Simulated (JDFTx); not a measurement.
## BeTe: single-point calculation (part 1 of 2)

- system: BeTe (F-43m, 2 atoms in the cell)
- method: Kohn-Sham DFT of a periodic cell, PBE0, PseudoDojo-SR-PBE-0.5-standard + PseudoDojo-SR-PBE-0.4.1-standard, no spin polarisation (JDFTx 1.7.0 (patched build))

The structure derives from an entry of the Crystallography Open Database.

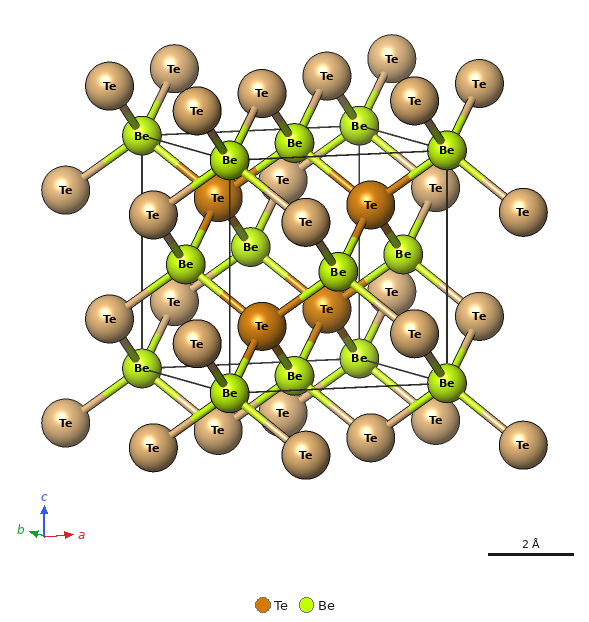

Figure 1. The structure as given in the input (ball-and-stick view of the cell 4 times as large as that of the calculation, set on its symmetry axes, seen slightly off an axis; neighbours outside the cell are drawn fainter). An atom can appear more than once, as a periodic image.

Summary:

- outcome: converged
- space group (tolerance 0.01 Å): F-43m (216)
- electrons treated: 20
- free energy: −2906.7822 eV
- gap on the k-point mesh: 2.53 eV
- pressure: 12.00 GPa
- largest force (length of the vector): under 0.001 eV/Å
- hardware: 1 thread of Arm Neoverse V2, 24 GiB of memory available, shared host

Notes:

Settings noted for this run: exact_exchange_share set to 0.1. The settings depart from the standard set-up of this series, which can bear on the numbers. Points of doubt noted for this run: coarse mesh. The mesh needn't hold the band edges, so the true gap of this method can differ.

Input:
```
include BeTe.lattice
coords-type Lattice
include BeTe.ionpos

ion-species pseudo/Te.upf
ion-species pseudo/Be.upf
elec-cutoff 44 352
elec-ex-corr hyb-PBE0
exchange-parameters 0.1
kpoint-folding 2 2 2
elec-smearing Fermi 0.0018374661
elec-n-bands 16
electronic-SCF nIterations 100 energyDiffThreshold 1e-07
electronic-minimize nIterations 30 energyDiffThreshold 1e-7
converge-empty-states yes
forces-output-coords Cartesian

dump-name run.$VAR
dump End Ecomponents EigStats BandEigs Kpoints Forces Stress
```

File BeTe.lattice:
```
lattice \
    0.0000000000     5.2345413652     5.2345413652 \
    5.2345413652     0.0000000000     5.2345413652 \
    5.2345413652     5.2345413652     0.0000000000
```

File BeTe.ionpos:
```
ion Te     0.7500000000     0.7500000000     0.7500000000 1
ion Be     0.0000000000     0.0000000000     0.0000000000 1
```

Launched with:
```bash
jdftx -c 1 -i BeTe.in -o BeTe.out
```

What the program printed:
```
*************** JDFTx 1.7.0 (patched build) ***************

Input parsed successfully to the following command list (including defaults):
[... the input with its defaults ...]

---------- Setting up symmetries ----------

Found 48 point-group symmetries of the bravais lattice
Found 24 space-group symmetries with basis
Applied RMS atom displacement 0 bohrs to make symmetries exact.

---------- Initializing the Grid ----------
R =
[            0      5.23454      5.23454  ]
[      5.23454            0      5.23454  ]
[      5.23454      5.23454            0  ]
unit cell volume = 286.857
G =
[  -0.600166   0.600166   0.600166  ]
[   0.600166  -0.600166   0.600166  ]
[   0.600166   0.600166  -0.600166  ]
Minimum fftbox size, Smin = [  64  64  64  ]
Chosen fftbox size, S = [  64  64  64  ]

---------- Initializing tighter grid for wavefunction operations ----------
R =
[            0      5.23454      5.23454  ]
[      5.23454            0      5.23454  ]
[      5.23454      5.23454            0  ]
unit cell volume = 286.857
G =
[  -0.600166   0.600166   0.600166  ]
[   0.600166  -0.600166   0.600166  ]
[   0.600166   0.600166  -0.600166  ]
Minimum fftbox size, Smin = [  48  48  48  ]
Chosen fftbox size, S = [  48  48  48  ]

---------- Exchange Correlation functional ----------
Initalized PBE GGA exchange.
Initalized PBE GGA correlation.
Will include 0.1 x exact exchange.

---------- Setting up pseudopotentials ----------
Width of ionic core gaussian charges (only for fluid interactions / plotting) set to 0

Reading pseudopotential file 'pseudo/Te.upf':
  'Te' pseudopotential, 'PBE' functional
  Generated using ONCVPSP code by D. R. Hamann
  16 valence electrons, 3 orbitals, 6 projectors, 1001 radial grid points, with lMax = 2
    4D    l: 2   occupation: 10.0   eigenvalue: -1.530718
    5S    l: 0   occupation:  2.0   eigenvalue: -0.555231
    5P    l: 1   occupation:  4.0   eigenvalue: -0.218780
  Core radius for overlap checks: 2.04 bohrs.

Reading pseudopotential file 'pseudo/Be.upf':
  'Be' pseudopotential, 'PBE' functional
  Generated using ONCVPSP code by D. R. Hamann
  4 valence electrons, 2 orbitals, 4 projectors, 1001 radial grid points, with lMax = 1
    1S    l: 0   occupation:  2.0   eigenvalue: -3.903257
    2S    l: 0   occupation:  2.0   eigenvalue: -0.206153
  Core radius for overlap checks: 1.30 bohrs.

Initialized 2 species with 2 total atoms.

Folded 1 k-points by 2x2x2 to 8 k-points.

---------- Setting up k-points, bands, fillings ----------
Reduced to 3 k-points under symmetry.
Computing the number of bands and number of electrons
Calculating initial fillings.
nElectrons:  20.000000   nBands: 16   nStates: 3

----- Setting up reduced wavefunction bases (one per k-point) -----
average nbasis = 3993.875 , ideal nbasis = 3998.885

----- Initializing Supercell corresponding to k-point mesh -----
Lattice vector linear combinations in supercell:
[   2   0   0  ]
[   0   2   0  ]
[   0   0   2  ]
Supercell lattice vectors:
[  0  10.4691  10.4691  ]
[  10.4691  0  10.4691  ]
[  10.4691  10.4691  0  ]

-------- Setting up exchange kernel --------
Creating Wigner-Seitz truncated kernel on k-point supercell with sample count [  100 100 100 ]
Constructing Wigner-Seitz cell: 12 faces (12 quadrilaterals, 0 hexagons)
Gaussian width for range separation: 0.780024 bohrs.
FFT grid for long-range part: [ 100 100 100 ].
Planning fourier transform ... Done.
Computing truncated long-range part in real space ... Done.
Adding short-range part in reciprocal space ... Done.
Splitting supercell kernel to unit-cell with k-points ... Done.

---------- Setting up exact exchange ----------
Optimizing transforms to minimize k-point pairs ... done (640 steps).
Reduced 64 k-pairs to 41 under symmetries.
Transforms per reduced k-pair: 1 min, 8 max, 4.6 mean.

---------- Setting up ewald sum ----------
Optimum gaussian width for ewald sums = 2.377438 bohr.
Real space sum over 1331 unit cells with max indices [  5  5  5  ]
Reciprocal space sum over 2197 terms with max indices [  6  6  6  ]

---------- Allocating electronic variables ----------
Initializing wave functions:  linear combination of atomic orbitals
Note: number of bands (16) exceeds available atomic orbitals (11)
Initializing semi-local functional for LCAO:
Initalized PBE GGA exchange.
Initalized PBE GGA correlation.
Te pseudo-atom occupations:   s ( 2 )  p ( 4 )  d ( 10 )
Be pseudo-atom occupations:   s ( 2 2 )
	FillingsUpdate:  mu: +0.409483810  nElectrons: 20.000000
LCAOMinimize: Iter:   0  F: -108.1848204441767791  |grad|_K:  6.254e-03  alpha:  1.000e+00
	FillingsUpdate:  mu: +0.401522360  nElectrons: 20.000000
LCAOMinimize: Iter:   1  F: -108.1961383863500856  |grad|_K:  1.747e-04  alpha:  7.329e-01  linmin:  9.628e-02  cgtest: -3.643e-01
	FillingsUpdate:  mu: +0.401670848  nElectrons: 20.000000
[... 6 lines of inner loops ...]
	FillingsUpdate:  mu: +0.401751929  nElectrons: 20.000000
LCAOMinimize: Iter:   5  F: -108.1961488424668829  |grad|_K:  5.654e-09  alpha:  9.571e-01  linmin: -1.068e-01  cgtest:  5.643e-01
LCAOMinimize: Encountered beta<0, resetting CG.
LCAOMinimize: Converged (|Delta F|<1.000000e-06 for 2 iters).

-------- Electronic minimization -----------
Will mix electronic density at each iteration.
Constructing ACE exchange operator ... done.

	FillingsUpdate:  mu: +0.401751929  nElectrons: 20.000000
	FillingsUpdate:  mu: +0.348840963  nElectrons: 20.000000
SCF: Cycle:  0   F: -106.776686675955204   dF: -1.220e-01   |Residual|: 1.708e-01   |deigs|: 1.568e-01
	FillingsUpdate:  mu: +0.347331259  nElectrons: 20.000000
SCF: Cycle:  1   F: -106.816567441159748   dF: -3.988e-02   |Residual|: 6.130e-02   |deigs|: 3.955e-02
	FillingsUpdate:  mu: +0.348327255  nElectrons: 20.000000
SCF: Cycle:  2   F: -106.819257147022796   dF: -2.690e-03   |Residual|: 1.113e-02   |deigs|: 2.039e-02
	FillingsUpdate:  mu: +0.350033960  nElectrons: 20.000000
SCF: Cycle:  3   F: -106.819578663791972   dF: -3.215e-04   |Residual|: 3.175e-03   |deigs|: 4.153e-03
	FillingsUpdate:  mu: +0.350718845  nElectrons: 20.000000
SCF: Cycle:  4   F: -106.819596456555530   dF: -1.779e-05   |Residual|: 1.161e-03   |deigs|: 1.187e-03
	FillingsUpdate:  mu: +0.350976502  nElectrons: 20.000000
SCF: Cycle:  5   F: -106.819572233410966   dF: +2.422e-05   |Residual|: 2.449e-04   |deigs|: 2.750e-04
	FillingsUpdate:  mu: +0.351057132  nElectrons: 20.000000
SCF: Cycle:  6   F: -106.819580922259917   dF: -8.689e-06   |Residual|: 9.578e-05   |deigs|: 1.008e-04
	FillingsUpdate:  mu: +0.351065053  nElectrons: 20.000000
SCF: Cycle:  7   F: -106.819580504157756   dF: +4.181e-07   |Residual|: 2.465e-05   |deigs|: 1.594e-05
	FillingsUpdate:  mu: +0.351072700  nElectrons: 20.000000
SCF: Cycle:  8   F: -106.819581149663605   dF: -6.455e-07   |Residual|: 1.156e-05   |deigs|: 1.225e-05
	FillingsUpdate:  mu: +0.351075529  nElectrons: 20.000000
SCF: Cycle:  9   F: -106.819581036163299   dF: +1.135e-07   |Residual|: 6.489e-06   |deigs|: 5.298e-06
	FillingsUpdate:  mu: +0.351076505  nElectrons: 20.000000
SCF: Cycle: 10   F: -106.819581192017921   dF: -1.559e-07   |Residual|: 3.659e-06   |deigs|: 5.295e-06
	FillingsUpdate:  mu: +0.351076249  nElectrons: 20.000000
SCF: Cycle: 11   F: -106.819581109451178   dF: +8.257e-08   |Residual|: 2.368e-06   |deigs|: 4.222e-06
	FillingsUpdate:  mu: +0.351075946  nElectrons: 20.000000
SCF: Cycle: 12   F: -106.819581145135274   dF: -3.568e-08   |Residual|: 5.939e-07   |deigs|: 3.579e-06
	FillingsUpdate:  mu: +0.351075893  nElectrons: 20.000000
SCF: Cycle: 13   F: -106.819581102082239   dF: +4.305e-08   |Residual|: 8.092e-07   |deigs|: 3.290e-06
	FillingsUpdate:  mu: +0.351075922  nElectrons: 20.000000
SCF: Cycle: 14   F: -106.819581108503229   dF: -6.421e-09   |Residual|: 1.027e-06   |deigs|: 2.970e-06
	FillingsUpdate:  mu: +0.351075841  nElectrons: 20.000000
SCF: Cycle: 15   F: -106.819581080213027   dF: +2.829e-08   |Residual|: 7.718e-07   |deigs|: 2.762e-06
	FillingsUpdate:  mu: +0.351075829  nElectrons: 20.000000
SCF: Cycle: 16   F: -106.819581083954759   dF: -3.742e-09   |Residual|: 8.390e-07   |deigs|: 2.524e-06
	FillingsUpdate:  mu: +0.351075791  nElectrons: 20.000000
SCF: Cycle: 17   F: -106.819581083246945   dF: +7.078e-10   |Residual|: 8.600e-07   |deigs|: 2.282e-06
	FillingsUpdate:  mu: +0.351075846  nElectrons: 20.000000
SCF: Cycle: 18   F: -106.819581097248687   dF: -1.400e-08   |Residual|: 9.710e-07   |deigs|: 2.167e-06
	FillingsUpdate:  mu: +0.351075825  nElectrons: 20.000000
SCF: Cycle: 19   F: -106.819581095274998   dF: +1.974e-09   |Residual|: 1.109e-06   |deigs|: 2.003e-06
	FillingsUpdate:  mu: +0.351075898  nElectrons: 20.000000
SCF: Cycle: 20   F: -106.819581101616478   dF: -6.341e-09   |Residual|: 8.704e-07   |deigs|: 1.800e-06
	FillingsUpdate:  mu: +0.351075922  nElectrons: 20.000000
SCF: Cycle: 21   F: -106.819581103878875   dF: -2.262e-09   |Residual|: 4.598e-07   |deigs|: 1.688e-06
SCF: Converged (|Delta E|<1.000000e-07 for 2 iters).

	FillingsUpdate:  mu: +0.351075922  nElectrons: 20.000000
VxxLoop: Iter:  0   F: -106.819581103878875   dF: -1.649e-01
Constructing ACE exchange operator ... done.
```
